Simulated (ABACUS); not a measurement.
Geometry relaxation of LiBr (part 3 of 3)

The same run, continued: LiBr (Fm-3m, 2 atoms in the cell); Kohn-Sham DFT of a periodic cell, PBE, SG15 ONCV 1.2 PBE, no spin polarisation (ABACUS 3.10.1); cutoff 1360.57 eV, 7×7×7 k-mesh, fermi-dirac of 0.05 eV. The structure derives from an entry of the Crystallography Open Database. The settings are looser than a standard set-up, so the numbers are not reference values.

Geometry of the input (Å; fractional positions):
```
0.0000  2.7506  2.7506
2.7506  0.0000  2.7506
2.7506  2.7506  0.0000
Br 0.5000  0.5000  0.5000
Li 0.0000  0.0000  0.0000
```

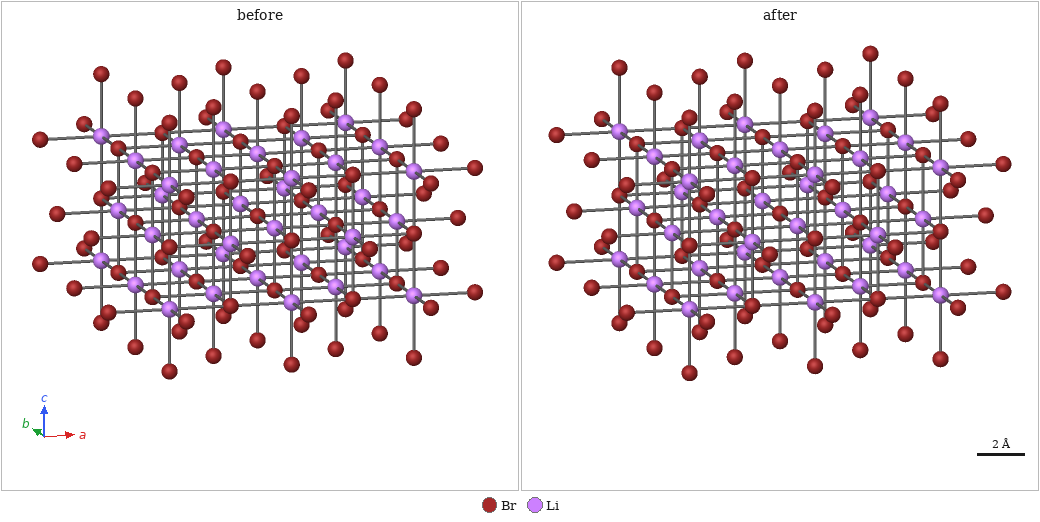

Figure 1. Before (left) and after (right) the relaxation, at one scale (ball-and-stick view of the cell 4 times as large as that of the calculation, set on its symmetry axes, repeated 2 × 2 × 1, with bonded neighbours outside it, seen slightly off an axis). The atoms keep their places relative to the cell (all moves are under 0.005 Å). The volume changes by +8.4 %, with a = b = c 5.501 → 5.651 Å (+2.7 %). Distances before and after: Br1–Li2 2.751 → 2.826 Å. The space group stays Fm-3m (No. 225). The energy falls by 26.4 meV per cell of the calculation in 3 geometry steps. All forces vanish by symmetry, so only the cell relaxes. The pressure goes from 2.63 to −0.03 GPa. (Atoms are counted from 1 in the order of the input.)

### Key numbers

```json
{"quantity": "outcome", "value": "converged"}
{"quantity": "space group (tolerance 0.01 Å)", "value": "Fm-3m (225)"}
{"quantity": "electrons treated", "value": "10"}
{"quantity": "free energy", "value": "−562.9300 eV"}
{"quantity": "Fermi energy", "value": "3.735 eV"}
{"quantity": "pressure", "value": "−0.03 GPa"}
{"quantity": "final volume", "value": "45.12 Å³"}
{"quantity": "largest force (length of the vector) at the end", "value": "under 0.001 eV/Å"}
{"quantity": "final cell", "value": "a = 3.996 Å, b = 3.996 Å, c = 3.996 Å, α = 60.00°, β = 60.00°, γ = 60.00°"}
```

### Remarks

The settings depart from the standard set-up of this series, which can bear on the numbers. Points of doubt noted for this run: home made orbitals.

Hardware: 4 MPI ranks of Intel Xeon Platinum 8488C (Sapphire Rapids). The host was shared with other jobs.
